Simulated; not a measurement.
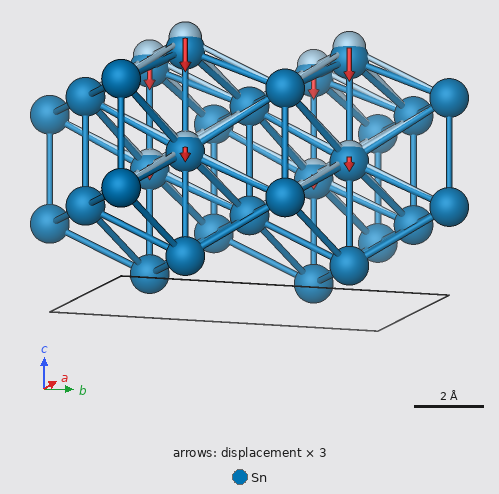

This is a constrained relaxation of a slab of composition Sn (cut from the I4/mmm phase). The starting structure is drawn faded, the final one solid; red arrows show the displacements, magnified 3 times.

Style: ball-and-stick. Shown: the 2 × 2 repeat of the cell, outlined in the plane, without the vacuum, from a free direction.

Case: clean slab, lower half held. The slab is the (1 0 0) face of Sn. 2 atoms are held fixed.

Theory: DFT PBEsol, scalar-relativistic, plane waves, PAW.

Input file:
```yaml
crystal:
  lattice:
    - [3.234653267, 0.0, 0.0]
    - [0.0, 5.0677589036, 0.0]
    - [0.0, 0.0, 23.469306534]
  atoms:
    - { symbol: Sn, position: [0.5, 0.5, 0.3621751664] }
    - { symbol: Sn, position: [0.0, 0.0, 0.4310875832] }
    - { symbol: Sn, position: [0.5, 0.5, 0.5] }
    - { symbol: Sn, position: [0.0, 0.0, 0.5689124168] }
    - { symbol: Sn, position: [0.5, 0.5, 0.6378248336] }
basis:
  ecutwfc: 420
kpoints:
  mp_grid: { grid: [9, 6, 1] }
hamiltonian:
  xc: pbesol
scf:
  occupations: { method: gaussian, width: 0.1 }
output:
  forces: true
  eigenvalues: true
relax:
  adjacent_minimum: "off"
  f_tol: 0.03
  max_steps: 70
  constraints: [{ sites: [0, 1] }]
efield:
  axis: 3
  dipole_correction: true
  ramp_width: 0.04
```

Run as
```bash
dft run input.yaml --threads 2 --pin off --max-ram 5120MiB --backend cpu --events-out ev --progress --plain --runs-dir out
```

Describe the change and its energy.

Answer. After 3 geometry steps the energy has fallen by 0.109 eV per cell of the calculation. The largest force component left free by the constraints goes from 0.58 to 0.0044 eV/Å. Sn5 moves most: 0.34 Å along the normal (−c). The lattice vectors keep their values. Near-neighbour distances that change, for instance: Sn3–Sn5 3.235 → 3.047 Å, Sn1–Sn3 3.235 → 3.080 Å, Sn4–Sn5 3.414 → 3.265 Å, Sn3–Sn4 3.414 → 3.490 Å.

Cost: a run of the PBEsol relaxation behind this (5 atoms in its input) took 66 s of wall time on 2 threads of Arm Neoverse V2, with a peak memory of 0.64 GiB. The host was shared, and the program was a development build.
